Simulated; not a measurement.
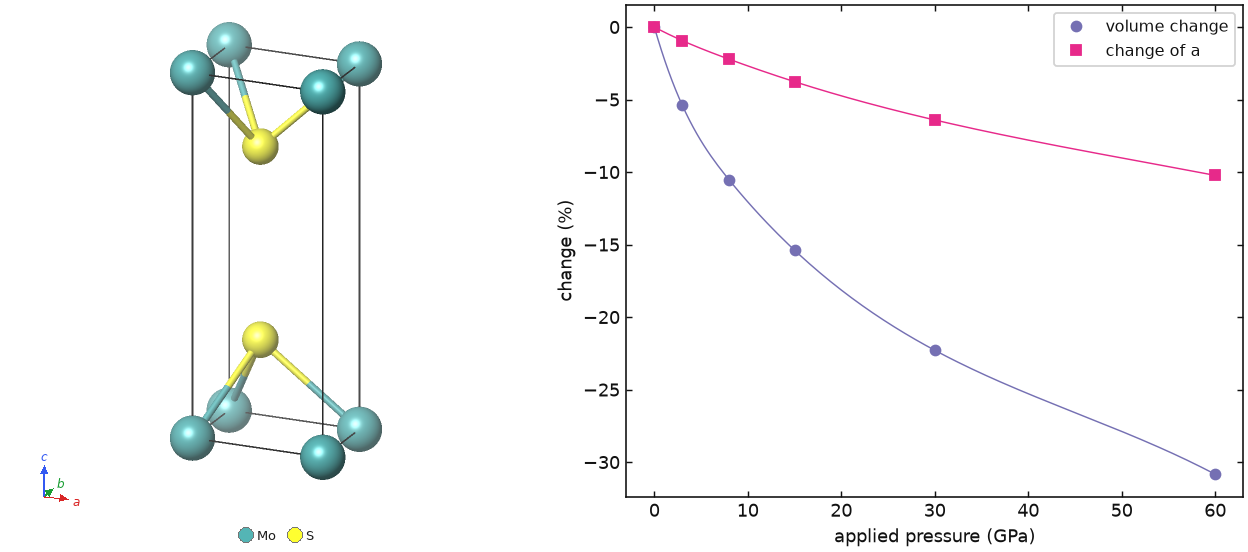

Plotted: volume change and change of a against applied pressure for MoS₂, space group P-6m2 (No. 187). The conventional cell is drawn beside the plot.

Structure:
```yaml
crystal:
  lattice:
    - [3.14950, 0.00000, 0.00000]
    - [-1.57480, 2.72760, 0.00000]
    - [0.00000, 0.00000, 6.64750]
  atoms:
    - { symbol: Mo, position: [0.00000, 0.00000, 0.00000] }
    - { symbol: S, position: [0.33333, 0.66667, 0.23570] }
    - { symbol: S, position: [0.33333, 0.66667, 0.76430] }
```

Computed with an electronic-structure code: volume, enthalpy and cell of a crystal along a series of hydrostatic pressures at zero temperature, keeping its symmetry; changes are against the given cell; the k mesh follows the cell and the gap; plane waves with PAW datasets, Γ-centred k mesh. Level: PBE with D3(BJ), no spin polarisation.

- wave cutoff: 420 eV
- occupations: Gaussian
- k mesh at zero pressure: 12×12×4
- smearing width at zero pressure: 0.02 eV

The change of b equals the change of a.

How does the volume change vary with applied pressure?

It falls from 0.00 % at applied pressure 0 GPa to −30.84 % at 60 GPa.

Read off the course of the change of a.

It falls from 0.00 % at applied pressure 0 GPa to −10.23 % at 60 GPa.

Keep in mind: a crossing between the sampled k points may be missed; narrow smearing for a metal.

The computed values:

```
applied pressure (GPa)  volume change (%)  change of a (%)
                     0               0.00             0.00
                     3              -5.41            -0.94
                     8             -10.54            -2.22
                    15             -15.39            -3.77
                    30             -22.29            -6.41
                    60             -30.84           -10.23
```

Time and hardware: 6 timed runs behind this (inputs of 3 atoms) took 2.6 to 36 s of wall time each (median 33 s), on 1 to 4 threads of AMD EPYC 9R45 (Zen 5) or Arm Neoverse V2. For example: PBE+D3(BJ) cell relaxation, 2.6 s on 4 threads. Launch command of the longest: `dft run input.yaml --threads 1 --pin off --max-ram 2560MiB --backend cpu --events-out ev --progress --plain --runs-dir out`. The hosts were shared, and the program was a development build.
